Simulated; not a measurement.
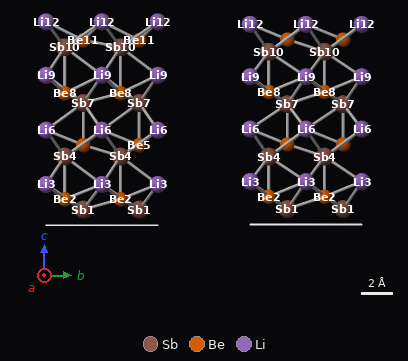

Two geometries of a slab of composition LiBeSb (cut from the P6_3mc phase), drawn at one scale. One is the start of a relaxation, the other its converged end. A ball-and-stick model of the 2 × 2 repeat of the cell, outlined in the plane, without the vacuum, seen along the a axis.

Method: DFT PBE, scalar-relativistic, plane waves, PAW. Set-up: plane-wave cutoff 420 eV; k-point mesh 9 × 9 × 1; occupations gaussian; smearing width 0.05 eV; no spin polarisation; dipole correction; atoms relaxed in a fixed cell; force threshold 0.02 eV/Å; at most 60 steps.

Q: Which geometry has the lower energy?

A: The left one is the relaxed one. Case: (0 0 1) slab, atoms relaxed. The slab is the (0 0 1) face of LiBeSb. After 5 geometry steps the energy has fallen by 0.185 eV per cell of the calculation. The largest force component goes from 0.88 to 0.01 eV/Å. Sb10 moves most relative to the layer's centre: 0.29 Å along the normal (+c). Largest moves by element: Sb 0.29 Å, Li 0.19 Å, Be 0.16 Å. The cell doesn't change. Near-neighbour distances that change, for instance: Be8–Sb10 2.592 → 2.970 Å, Be2–Sb4 2.592 → 2.766 Å, Be5–Sb7 2.592 → 2.723 Å, Li3–Sb4 2.893 → 3.008 Å. Among the angles between lasting bonds that change: Sb10–Be11–Li12 176.0° → 164.1°, Sb7–Be8–Li9 176.0° → 168.7°, Sb10–Be11–Sb10 110.7° → 116.7°. The run took of the order of 90 core-seconds on a shared host.
